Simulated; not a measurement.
# Two runs on HfO2

System: HfO2 (P4₂/nmc, 12 atoms in the cell).
Method of run A: DFT, PBE, plane waves, PAW, Ueff = 5 eV on Hf d, no spin polarisation.

The structure derives from a Materials Project entry. Text and figures count atoms from 1; the logs count them from 0 in places.

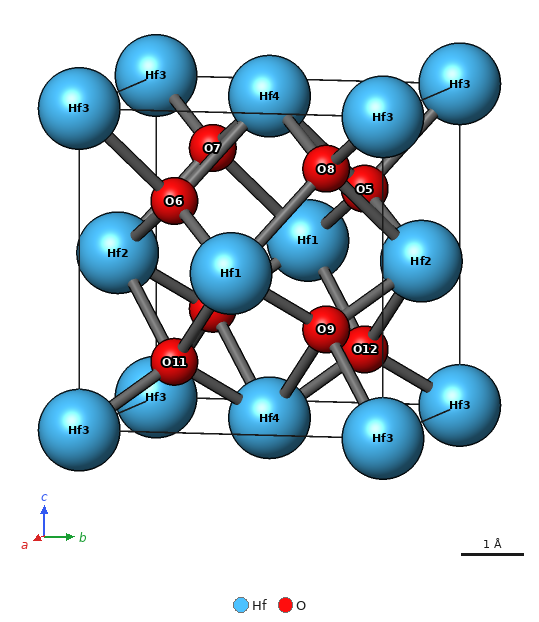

**Figure 1.** The structure as given in the input (ball-and-stick view of the cell of the calculation, seen slightly off an axis; atoms are numbered from 1 in the order of the input). An atom can appear more than once, as a periodic image.

### The input, run A
```yaml
crystal:
  lattice:
    - [3.6043047906, -3.6043047906, 0.0]
    - [3.6043047906, 3.6043047906, 0.0]
    - [0.0, 0.0, 5.2639670838]
  atoms:
    - { symbol: Hf, position: [0.0, 0.5, 0.5] }
    - { symbol: Hf, position: [0.5, 0.0, 0.5] }
    - { symbol: Hf, position: [0.0, 0.0, 0.0] }
    - { symbol: Hf, position: [0.5, 0.5, 0.0] }
    - { symbol: O, position: [0.25, 0.75, 0.6932521158] }
    - { symbol: O, position: [0.75, 0.25, 0.6932521158] }
    - { symbol: O, position: [0.25, 0.25, 0.8067478842] }
    - { symbol: O, position: [0.75, 0.75, 0.8067478842] }
    - { symbol: O, position: [0.75, 0.75, 0.3067478842] }
    - { symbol: O, position: [0.25, 0.25, 0.3067478842] }
    - { symbol: O, position: [0.75, 0.25, 0.1932521158] }
    - { symbol: O, position: [0.25, 0.75, 0.1932521158] }
basis:
  ecutwfc: 420
kpoints:
  mp_grid: { grid: [6, 6, 4] }
hamiltonian:
  xc: pbe
  hubbard: { sites: [{ species: Hf, l: d, u_eff: 5.0 }], double_counting: fll }
scf:
  occupations: { method: gaussian, width: 0.02 }
  initial_density: { chi_scale: 0.1 }
output:
  forces: true
  eigenvalues: true
  stress: true
```

Command:
```bash
dft run input.yaml --threads 2 --pin off --max-ram 5120MiB --backend cpu --events-out ev --progress --plain --runs-dir out
```

Hardware: 2 threads of Intel Xeon @ 2.50GHz (Skylake/Cascade Lake), 192 GiB of memory available, shared host.

### Output, shortened to warnings, some set-up lines, iterations and results (run A)
```
Basis set: ecut = 420 eV, 2649 PW (Γ), exchange–correlation on 72×72×72 points (8 copies of the dense FFT grid, shifted against one another)
Symmetry: 32 space group operations
k-points: 30 of 144
Initial density: superposition of atomic densities (chi_scale 0.1, normalization cell, long waves kept (reshape's long-wave potential 0.00 eV rms))
[...]
SCF iter   1: F=—  HF=-67431.172627 eV  |F-HF|=—  |Δ(HF+E_count)|=         —  Δρ=7.57e-2  dr2=5.68e0  ethr=3.10e-3  ⟨swp⟩=5.9  Hψ=8199  notcnv=0  defer=9
SCF iter   2: F=—  HF=-67430.243308 eV  |F-HF|=—  |Δ(HF+E_count)|=   9.29e-1  Δρ=4.15e-2  dr2=1.73e0  ethr=3.10e-3  ⟨swp⟩=3.0  Hψ=5761  notcnv=0  defer=245
SCF iter   3: F=—  HF=-67430.154694 eV  |F-HF|=—  |Δ(HF+E_count)|=   8.86e-2  Δρ=1.28e-2  dr2=2.32e-1  ethr=1.14e-3  ⟨swp⟩=2.0  Hψ=4311  notcnv=0  defer=245
SCF iter   4: F=—  HF=-67429.996277 eV  |F-HF|=—  |Δ(HF+E_count)|=   1.58e-1  Δρ=6.01e-3  dr2=4.76e-2  ethr=1.53e-4  ⟨swp⟩=2.9  Hψ=5150  notcnv=0  defer=245
SCF iter   5: F=—  HF=-67430.021926 eV  |F-HF|=—  |Δ(HF+E_count)|=   2.56e-2  Δρ=4.08e-3  dr2=1.54e-2  ethr=3.13e-5  ⟨swp⟩=2.1  Hψ=4554  notcnv=0  defer=245
SCF iter   6: F=—  HF=-67430.021382 eV  |F-HF|=—  |Δ(HF+E_count)|=   5.44e-4  Δρ=6.78e-4  dr2=6.56e-4  ethr=1.02e-5  ⟨swp⟩=2.0  Hψ=4546  notcnv=0  defer=245
SCF iter   7: F=—  HF=-67430.022787 eV  |F-HF|=—  |Δ(HF+E_count)|=   1.41e-3  Δρ=3.03e-4  dr2=9.54e-5  ethr=4.31e-7  ⟨swp⟩=2.1  Hψ=4858  notcnv=0  defer=244
SCF iter   8: F=—  HF=-67430.022929 eV  |F-HF|=—  |Δ(HF+E_count)|=   1.41e-4  Δρ=4.33e-5  dr2=1.81e-6  ethr=6.28e-8  ⟨swp⟩=2.1  Hψ=4572  notcnv=0  defer=243
SCF iter   9: F=-67430.022933 eV  HF=-67430.022933 eV  |F-HF|=2.04e-7  |Δ(HF+E_count)|=   4.21e-6  Δρ=1.06e-5  dr2=6.86e-8  ethr=6.58e-11  ⟨swp⟩=10.3  Hψ=15559  notcnv=0
SCF 1 converged in 9 iterations: F = -67430.022933 eV  dr2 = 6.86e-8
SCF converged after 9 iterations
Free energy (F): -67430.022933 eV
Harris-Foulkes:  -67430.022933 eV  (|F-HF|=2.04e-7)
Internal energy: -67430.022933 eV  (E = F + TS)
E sigma→0 (E₀):  -67430.022933 eV
Fermi energy:    17.547160 eV
--- Per-component energies (eV) ---
  E_band       = 54.763402
  E_kinetic    = 3087.866800
  E_local      = -23674.982592  (includes V_loc(G=0)·N_el)
  E_nonlocal   = -4587.138313
  E_hartree    = 10810.659052
  E_xc         = -1791.976553
  E_vxc        = -1819.881649  (∫ρ·V_xc dr)
  E_hubbard    = 15.328636  (on-site DFT+U / exact-exchange correction)
  E_vhub       = 11.312268  (the Hubbard potential's part of the band-sum identity)
  E_paw        = -28973.247517  (= ΣΔE_a)
  E_vpaw       = 5416.267145  (= ΣTr[D̂ρ^β])
  E_aug_tail   = 0.020261  (compensation charges beyond the density's cutoff)
  E_ewald      = -22316.552707
  E_smearing   = -0.000000  (= −TS)
  E_closure    = -0.000000  (closes the sum)
  Σ components = -67430.022933   (vs F -67430.022933, Δ=0.00e0)
--- Forces (eV/Å), atoms counted from 1 ---
  atom   1  Hf     0.00000000     0.00000000     0.00000000
  atom   2  Hf     0.00000000     0.00000000     0.00000000
  atom   3  Hf     0.00000000    -0.00000000     0.00000000
  atom   4  Hf     0.00000000    -0.00000000    -0.00000000
  atom   5  O     -0.00000000     0.00000000     0.35085269
  atom   6  O     -0.00000000     0.00000000     0.35085269
  atom   7  O      0.00000000     0.00000000    -0.35085269
  atom   8  O      0.00000000     0.00000000    -0.35085269
  atom   9  O     -0.00000000    -0.00000000    -0.35085269
  atom  10  O     -0.00000000    -0.00000000    -0.35085269
  atom  11  O      0.00000000    -0.00000000     0.35085269
  atom  12  O      0.00000000    -0.00000000     0.35085269
  max |Σ_I F_I| component: 1.11e-16 eV/Å
--- Stress (GPa, compression-positive) ---
        7.935294       0.000000       0.000000
        0.000000       7.935294       0.000000
        0.000000       0.000000       6.051177
  P = ⅓ Tr σ = 7.3073 GPa (73.073 kbar)
Occupation matrices written to [file]
```

The input of run B differs as follows (lines with − go, lines with + come):
```diff
+  band_path: { path: [VBM, CBM], npoints: 2 }
-  hubbard: { sites: [{ species: Hf, l: d, u_eff: 5.0 }], double_counting: fll }
-  initial_density: { chi_scale: 0.1 }
+checkpoint:
+  read: start.run
+  write: ck
+  compress: false
+  write_wavefunctions: false
+  write_every: 100000
```

Predict how the results change.

The total energies belong to different models, so their difference says nothing on which is more stable or more accurate. The gap on the mesh goes from 5.50 to 4.67 eV. The pressure goes from 7.31 to 0.02 GPa. The largest force goes from 0.351 to 0.000 eV/Å. On the same kind of shared host run B took about 1.8 times as long.

### Output, shortened to warnings, some set-up lines, iterations and results (run B)
```
Basis set: ecut = 420 eV, 2649 PW (Γ), exchange–correlation on 72×72×72 points (8 copies of the dense FFT grid, shifted against one another)
Symmetry: 32 space group operations
k-points: 30 of 144
Initial density: read from a saved state, or passed on in memory by an earlier SCF of this step, an earlier step, the calling program or the single point that the run made first
[...]
SCF iter   1: F=—  HF=-67446.079793 eV  |F-HF|=—  |Δ(HF+E_count)|=         —  Δρ=3.77e-7  dr2=1.07e-10  ethr=4.97e-8  ⟨swp⟩=3.7  Hψ=16839  notcnv=0
SCF iter   2: F=-67446.079793 eV  HF=-67446.079793 eV  |F-HF|=2.91e-11  |Δ(HF+E_count)|=   6.86e-8  Δρ=2.18e-7  dr2=6.51e-11  ethr=1.00e-12  ⟨swp⟩=7.3  Hψ=11349  notcnv=0
SCF 1 converged in 2 iterations: F = -67446.079793 eV  dr2 = 6.51e-11
NSCF: frozen V_eff on 40 k-points
NSCF: frozen V_eff on 40 k-points
NSCF: frozen V_eff on 40 k-points
NSCF: frozen V_eff on 40 k-points
NSCF: frozen V_eff on 10 k-points
NSCF: frozen V_eff on 10 k-points
NSCF: frozen V_eff on 21 k-points
NSCF: frozen V_eff on 13 k-points
NSCF: frozen V_eff on 10 k-points
NSCF: frozen V_eff on 3 k-points
SCF converged after 2 iterations
Free energy (F): -67446.079793 eV
Harris-Foulkes:  -67446.079793 eV  (|F-HF|=2.91e-11)
Internal energy: -67446.079793 eV  (E = F + TS)
E sigma→0 (E₀):  -67446.079793 eV
Fermi energy:    16.692320 eV
--- Per-component energies (eV) ---
  E_band       = 59.626659
  E_kinetic    = 3083.901926
  E_local      = -23690.008817  (includes V_loc(G=0)·N_el)
  E_nonlocal   = -4588.701559
  E_hartree    = 10827.147753
  E_xc         = -1790.120368
  E_vxc        = -1817.873591  (∫ρ·V_xc dr)
  E_paw        = -28971.766085  (= ΣΔE_a)
  E_vpaw       = 5417.993391  (= ΣTr[D̂ρ^β])
  E_aug_tail   = 0.020064  (compensation charges beyond the density's cutoff)
  E_ewald      = -22316.552707
  E_smearing   = -0.000000  (= −TS)
  E_closure    = -0.000000  (closes the sum)
  Σ components = -67446.079793   (vs F -67446.079793, Δ=0.00e0)
--- Forces (eV/Å), atoms counted from 1 ---
  atom   1  Hf     0.00000000    -0.00000000     0.00000000
  atom   2  Hf     0.00000000    -0.00000000    -0.00000000
  atom   3  Hf    -0.00000000    -0.00000000    -0.00000000
  atom   4  Hf    -0.00000000    -0.00000000    -0.00000000
  atom   5  O     -0.00000000    -0.00000000     0.00010321
  atom   6  O     -0.00000000    -0.00000000     0.00010321
  atom   7  O      0.00000000     0.00000000    -0.00010321
  atom   8  O      0.00000000     0.00000000    -0.00010321
  atom   9  O     -0.00000000     0.00000000    -0.00010321
  atom  10  O     -0.00000000     0.00000000    -0.00010321
  atom  11  O      0.00000000     0.00000000     0.00010321
  atom  12  O      0.00000000     0.00000000     0.00010321
  max |Σ_I F_I| component: 2.60e-18 eV/Å
--- Stress (GPa, compression-positive) ---
        0.024459       0.000000       0.000000
        0.000000       0.024459       0.000000
        0.000000       0.000000       0.024433
  P = ⅓ Tr σ = 0.0245 GPa (0.245 kbar)
```

### The two runs side by side

| quantity | run A | run B |
| --- | --- | --- |
| outcome | converged | converged |
| free energy per atom (eV) | −5619.1686 | −5620.5066 |
| gap on the mesh (eV) | 5.50 | 4.67 |
| pressure (GPa) | 7.31 | 0.02 |
| largest force (eV/Å) | 0.351 | 0.000 |
| irreducible k-points | 30 | 30 |
| plane waves at Γ | 2649 | 2649 |
| wall time (shared host) | 35 s | 64 s |

For both runs: Spin–orbit coupling is left out, which matters for Hf. For run A: The cell is under a pressure of 7.3 GPa at this level, so it is not at its volume of zero pressure.
